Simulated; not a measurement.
# InP₃: single-point calculation

The run: single-point calculation of InP₃ (8 atoms in the cell). Method and program: DFT PBE, scalar-relativistic, plane waves, PAW, PAW set soft_1, no spin polarisation.

The structure derives from an entry of the Crystallography Open Database. Figures and captions count atoms from 1; the log counts them from 0 in places.

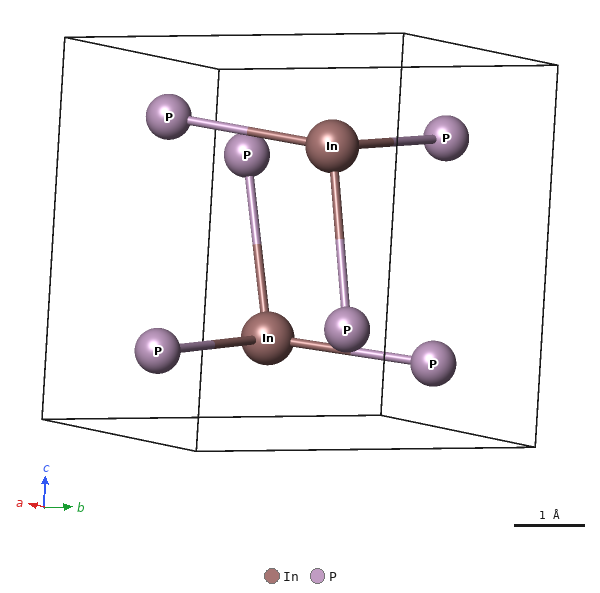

**Figure 1.** The input geometry (ball-and-stick view of the cell of the calculation, seen at an oblique angle). An atom can appear more than once, as a periodic image.

## Key numbers

| quantity | value |
| --- | --- |
| outcome | converged |
| space group (tolerance 0.01 Å) | P1 (1) |
| electrons treated | 56 |
| free energy | −15730.3609 eV |
| Fermi energy | 7.857 eV |
| gap on the k-point mesh | none (metallic) |
| pressure | 0.41 GPa |
| largest force (length of the vector) | 0.810 eV/Å |
| hardware | 4 threads of Arm Neoverse V1, 24 GiB of memory available, shared host |
| wall time | 100 s (CPU time 6.6 min) |
| peak memory | 1.5 GiB |

## The input
```yaml
crystal:
  lattice:
    - [3.7628805466, 2.1725000965, 3.3883776455]
    - [-3.7628805466, 2.1725000965, 3.3883776455]
    - [0.0, -4.345000193, 3.3883776455]
  atoms:
    - { symbol: In, position: [0.2421344182, 0.3024605425, 0.2722943185] }
    - { symbol: In, position: [0.7578655818, 0.6975394575, 0.7277056815] }
    - { symbol: P, position: [0.7930124052, 0.2255128954, 0.8068944631] }
    - { symbol: P, position: [0.802067871, 0.7939556201, 0.2431750632] }
    - { symbol: P, position: [0.2608335285, 0.8030116945, 0.7891292333] }
    - { symbol: P, position: [0.1950286714, 0.7744871046, 0.2050644602] }
    - { symbol: P, position: [0.7391664715, 0.2089472289, 0.1989118433] }
    - { symbol: P, position: [0.2098910524, 0.1940854566, 0.7568249368] }
basis:
  ecutwfc: 420
kpoints:
  mp_grid: { grid: [9, 9, 9] }
hamiltonian:
  xc: pbe
  pseudopotentials: { kind: paw, paw: { folder: soft_1 } }
scf:
  occupations: { method: gaussian, width: 0.15 }
output:
  forces: true
  stress: true
  eigenvalues: true
  write_density: true
  write_potential: true
  elf: true
  volumetric_format: npy
```

Launch command:
```bash
dft run input.yaml --threads 4 --pin off --max-ram 8192MiB --backend cpu --events-out ev --progress --plain --runs-dir out
```

## Log
```
Engine: dft, aarch64-unknown-linux-gnu
Pseudopotentials: kind: paw
Pseudopotential: In, paw, valence charge 13, recommended cutoff 420 eV (normal), [file]
Pseudopotential: P, paw, valence charge 5, recommended cutoff 420 eV (normal), [file]
Functional definition: PBE
  parameter kappa = 0.804
  parameter beta = 0.06672455060314922
  exchange = pbe_x(kappa = kappa, mu = beta*pi^2/3)
  correlation = pbe_c(beta = beta)
Crystal: 8 atoms, lattice volume = 166.197 Å³
Basis set: ecut = 420 eV, 3287 PW (Γ), exchange–correlation on 80×80×80 points (8 copies of the dense FFT grid, shifted against one another)
Bands: 36, of which v1, the nominal top of the filled ones, is band 28 counted from 1 (27 counted from 0)
Symmetry: 1 space group operations
Space group: P1 (ITA 1), of the structure as read, at distance tolerance 5.5e-5 Å
k-points: 365 of 729 (time reversal used)
Non-local potential: In, projectors of the file, l = 0: 2, l = 1: 2, l = 2: 2, l = 3: 1
Non-local potential: P, projectors of the file, l = 0: 2, l = 1: 2, l = 2: 1
PAW form: soft (Blöchl's): semilocal exchange-correlation on the pseudo side does not see the compensation charge
PAW one-centre angular grid: In, 590 points (default); XC on 64 Gauss nodes
PAW one-centre angular grid: P, 110 points (default); XC on 64 Gauss nodes
Initial density: superposition of atomic densities (chi_scale 0.1, normalization cell, long waves kept (reshape's long-wave potential 0.02 eV rms))
Initial wavefunctions: pseudopotential atomic-orbital guess
Functional: x = pbe(κ = 0.804, μ = 0.2195149727645171), c = pbe(β = 0.06672455060314922)
SCF iter   1: F=—  HF=-15730.616908 eV  |F-HF|=—  |Δ(HF+E_count)|=         —  Δρ=3.34e-2  dr2=1.38e0  ethr=3.10e-3  ⟨swp⟩=9.9  Hψ=75723  notcnv=0
preconditioner: auto → Kerker (q_TF=auto, 2.276 Å⁻¹)  [metal: Δε(μ)=0.001 eV  Ē_g=11.515 eV  σ=0.150 eV  W_gap=0.01  n_scr=26 (ndim 8)  ℏωp=21.6 eV  f_vac=0.000  D(μ)=1.04/eV (n_scr^D=0)]
SCF iter   2: F=—  HF=-15730.440290 eV  |F-HF|=—  |Δ(HF+E_count)|=   1.77e-1  Δρ=2.01e-2  dr2=5.32e-1  ethr=2.46e-3  ⟨swp⟩=1.1  Hψ=16152  notcnv=0  defer=27
SCF iter   3: F=—  HF=-15730.355106 eV  |F-HF|=—  |Δ(HF+E_count)|=   8.52e-2  Δρ=2.24e-3  dr2=1.04e-2  ethr=9.50e-4  ⟨swp⟩=2.5  Hψ=18435  notcnv=0  defer=33
SCF iter   4: F=—  HF=-15730.359867 eV  |F-HF|=—  |Δ(HF+E_count)|=   4.76e-3  Δρ=8.30e-4  dr2=1.91e-3  ethr=1.86e-5  ⟨swp⟩=2.9  Hψ=24567  notcnv=0  defer=33
SCF iter   5: F=—  HF=-15730.360735 eV  |F-HF|=—  |Δ(HF+E_count)|=   8.68e-4  Δρ=2.75e-4  dr2=2.93e-4  ethr=3.41e-6  ⟨swp⟩=3.0  Hψ=22900  notcnv=0  defer=33
SCF iter   6: F=—  HF=-15730.360812 eV  |F-HF|=—  |Δ(HF+E_count)|=   7.70e-5  Δρ=1.20e-4  dr2=5.29e-5  ethr=5.24e-7  ⟨swp⟩=2.0  Hψ=22584  notcnv=0  defer=33
SCF iter   7: F=—  HF=-15730.360851 eV  |F-HF|=—  |Δ(HF+E_count)|=   3.89e-5  Δρ=3.37e-5  dr2=5.48e-6  ethr=9.45e-8  ⟨swp⟩=3.0  Hψ=23861  notcnv=0  defer=772
SCF iter   8: F=—  HF=-15730.360852 eV  |F-HF|=—  |Δ(HF+E_count)|=   8.97e-7  Δρ=1.04e-5  dr2=3.82e-7  ethr=9.79e-9  ⟨swp⟩=2.3  Hψ=19222  notcnv=0  defer=772
SCF iter   9: F=-15730.360852 eV  HF=-15730.360852 eV  |F-HF|=8.69e-9  |Δ(HF+E_count)|=   1.37e-7  Δρ=3.03e-6  dr2=2.65e-8  ethr=1.79e-10  ⟨swp⟩=20.2  Hψ=119748  notcnv=0
SCF 1 converged in 9 iterations: F = -15730.360852 eV  dr2 = 2.65e-8
  greatest PAW one-centre occupation: 0.983 electrons in one spin orbital (limit 2), on the In atom at site 0 (counted from 0), in its partial waves of l = 2
SCF converged after 9 iterations
Free energy (F): -15730.360852 eV
Harris-Foulkes:  -15730.360852 eV  (|F-HF|=8.69e-9)
Internal energy: -15730.346357 eV  (E = F + TS)
E sigma→0 (E₀):  -15730.353605 eV
Entropy (-TS):   -0.014495 eV (-1.812 meV/atom)
Fermi energy:    7.857128 eV
--- Per-component energies (eV) ---
  E_band       = -43.138000
  E_kinetic    = 844.292797
  E_local      = -2797.330165  (includes V_loc(G=0)·N_el)
  E_nonlocal   = 849.682943
  E_hartree    = 1101.416654
  E_xc         = -720.687280
  E_vxc        = -541.668967  (∫ρ·V_xc dr)
  E_paw        = -11768.110506  (= ΣΔE_a)
  E_vpaw       = -600.948978  (= ΣTr[D̂ρ^β])
  E_aug_tail   = 0.000294  (compensation charges beyond the density's cutoff)
  E_ewald      = -3239.611095
  E_smearing   = -0.014495  (= −TS)
  E_closure    = 0.000000  (closes the sum)
  Σ components = -15730.360852   (vs F -15730.360852, Δ=0.00e0)
--- Forces (eV/Å), atoms counted from 1 ---
  atom   1  In     0.49898644    -0.10089255    -0.07369105
  atom   2  In    -0.47881459     0.07227526     0.07235951
  atom   3  P      0.29842311     0.67207472    -0.08774959
  atom   4  P     -0.75969598    -0.07825011    -0.09088855
  atom   5  P      0.40407106    -0.68659166    -0.14492195
  atom   6  P      0.44391771     0.64098553     0.10608824
  atom   7  P      0.38075244    -0.62918668     0.13507025
  atom   8  P     -0.78763969     0.10958465     0.08373277
  max |Σ_I F_I| component: 8.37e-7 eV/Å
--- Stress (GPa, compression-positive) ---
        0.693494      -1.192156      -0.697693
       -1.192156       0.276367       0.183261
       -0.697693       0.183261       0.251563
  P = ⅓ Tr σ = 0.4071 GPa (4.071 kbar)
--- Band table (eV; the first three rows and the last of 365) ---
  k-point 0: bands = ["-6.6389", "-6.5826", "-6.5328", "-6.4873", "-6.4327", "-6.4247", "-6.4235", "-6.4034", "-6.3964", "-6.3820", "-6.1277", "-3.6502", "-3.5713", "-0.4525", "-0.3397", "0.1926", "1.4094", "2.9657", "2.9982", "3.5785", "4.5600", "4.6620", "4.7681", "5.7340", "5.8258", "5.8550", "7.1325", "7.2058", "7.3226", "7.6277", "9.9758", "10.0906", "10.3653", "11.2793", "12.3478", "12.4353"]
  k-point 1: bands = ["-6.6380", "-6.5845", "-6.5315", "-6.4850", "-6.4332", "-6.4267", "-6.4243", "-6.4036", "-6.3969", "-6.3829", "-6.0823", "-3.7110", "-3.5793", "-0.5378", "-0.4184", "0.2979", "1.5367", "2.8704", "3.0439", "3.6239", "4.5339", "4.6418", "4.8554", "5.3231", "5.7118", "6.3364", "6.6586", "7.0917", "7.4431", "8.2388", "10.0612", "10.2927", "10.4942", "11.3959", "12.1172", "12.5142"]
  k-point 2: bands = ["-6.6353", "-6.5866", "-6.5282", "-6.4815", "-6.4353", "-6.4313", "-6.4235", "-6.4039", "-6.3982", "-6.3847", "-5.9588", "-3.9182", "-3.5561", "-0.6904", "-0.5354", "0.4068", "1.8623", "2.7696", "3.1866", "3.5994", "4.2460", "4.5107", "5.1333", "5.3483", "5.6314", "5.8356", "6.7620", "6.9199", "7.8603", "9.0854", "10.2260", "10.7421", "10.8728", "11.4460", "11.7578", "12.6767"]
  k-point 364: bands = ["-6.6094", "-6.5915", "-6.5193", "-6.4904", "-6.4440", "-6.4377", "-6.4188", "-6.4036", "-6.3966", "-6.3900", "-5.5944", "-4.3809", "-3.5261", "-0.9812", "-0.8230", "0.3889", "2.6365", "2.9501", "3.1025", "3.4914", "3.7404", "4.1807", "4.8972", "5.5730", "5.9444", "6.5497", "6.6781", "7.0061", "8.4116", "9.8852", "10.6349", "10.9102", "11.2130", "11.4766", "12.5643", "12.6485"]
```

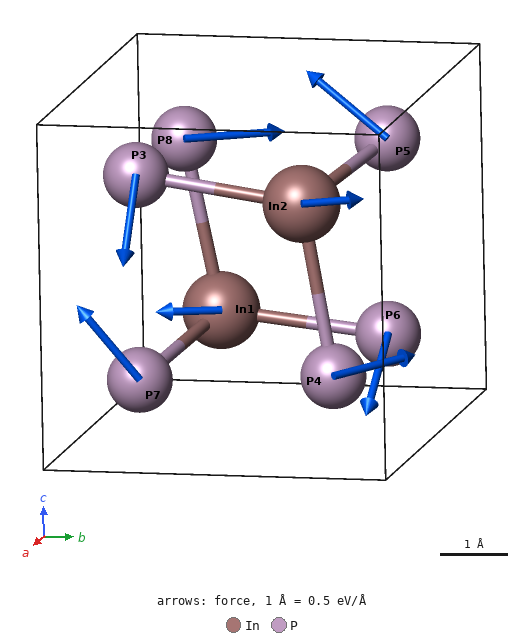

**Figure 2.** Forces on the atoms as blue arrows (ball-and-stick view of the cell of the calculation, seen slightly off an axis; atoms are numbered from 1 in the order of the input). The largest act on P5 (0.81 eV/Å); P8 (0.80 eV/Å); P6 (0.79 eV/Å); P4 (0.77 eV/Å), among others. The geometry is not a stationary point of this energy.

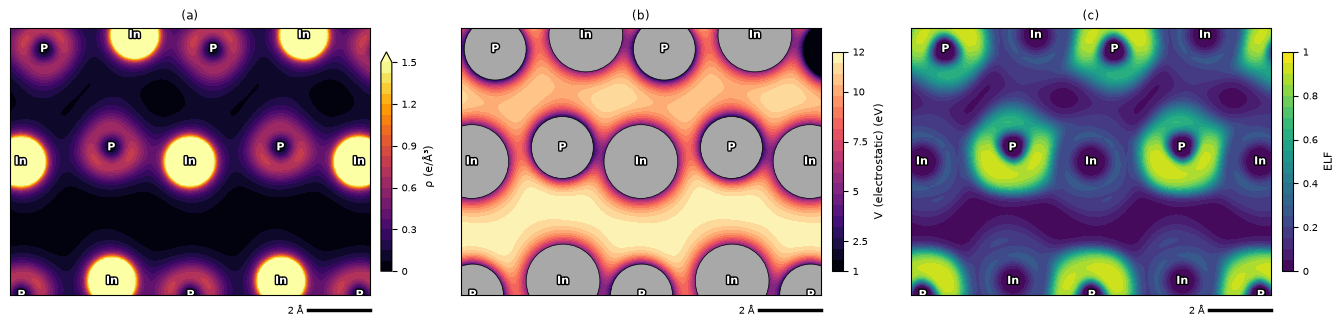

**Figure 3.** (a) valence electron density; (b) electrostatic potential (local pseudopotential plus Hartree) felt by an electron; (c) ELF on the (101̄) plane of the conventional cell. Grey discs, where drawn, cover atomic cores. In–P (2.60 Å): ρ at the midpoint is about 0.42 e/Å³; the ELF is about 0.55 at the midpoint. Away from the nuclei the density in this plane falls to 0.02 e/Å³ at its lowest. Outside the cores the potential energy rises away from the atoms and is highest about 2.0 Å from the nearest atoms; outside the discs it spans about 10 eV, and its zero is arbitrary. In a PAW calculation such maps are meaningful between the atoms, not at the nuclei.

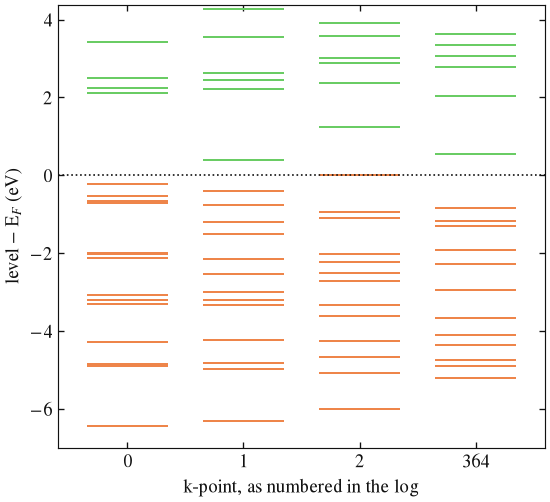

**Figure 4.** Kohn–Sham levels near the Fermi level (dotted) at the few k-points that the log prints; levels within 0.02 eV of each other stand side by side. The system is metallic on the full mesh.
